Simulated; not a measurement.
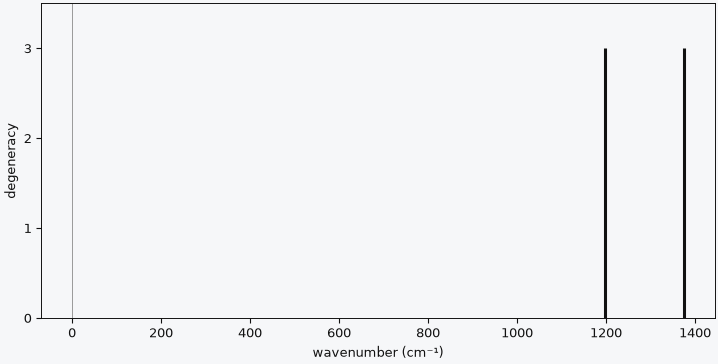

Method: harmonic phonon frequencies at the zone centre with atoms at rest in the given cell, without the long-range term of polar modes, the three translations left out, imaginary frequencies are negative; plane waves with PAW datasets, Γ-centred k mesh. Level: LDA, no spin polarisation.

wave cutoff 420 eV; k mesh 18×18×18; occupations Fermi–Dirac; smearing width 0.15 eV; volume relative to the relaxed cell 1.02; phonon method linear response.

Starting cell:
```cif
data_structure
_symmetry_space_group_name_H-M 'P 1'
_symmetry_Int_Tables_number 1
_cell_length_a 2.9450
_cell_length_b 2.9450
_cell_length_c 2.9450
_cell_angle_alpha 60.000
_cell_angle_beta 60.000
_cell_angle_gamma 60.000
_cell_volume 18.06
loop_
_atom_site_label
_atom_site_type_symbol
_atom_site_fract_x
_atom_site_fract_y
_atom_site_fract_z
_atom_site_occupancy
V1 V 0.00000 0.00000 0.00000 1
H1 H 0.25000 0.25000 0.25000 1
H2 H 0.75000 0.75000 0.75000 1
```

**Figure.** Zone-centre optical phonon frequencies (the three acoustic modes are left out) for VH₂, space group Fm-3m (No. 225).

No frequency is imaginary, so the structure is stable to these displacements (zone-boundary modes weren't tested here). The highest mode lies at 1375.4 cm⁻¹. The optical modes lie at 1197.9 (×3), 1375.4 (×3) cm⁻¹.

Note: metal sensitive to the k mesh.

The LDA phonon run behind this needed 34 s on one thread of Arm Neoverse V1, with a peak memory of 0.59 GiB. The command was `dft run input.yaml --threads 1 --pin off --max-ram 3072MiB --backend cpu --events-out ev --progress --plain --runs-dir out`. The host was shared, so the time is rough. The program was a development build.
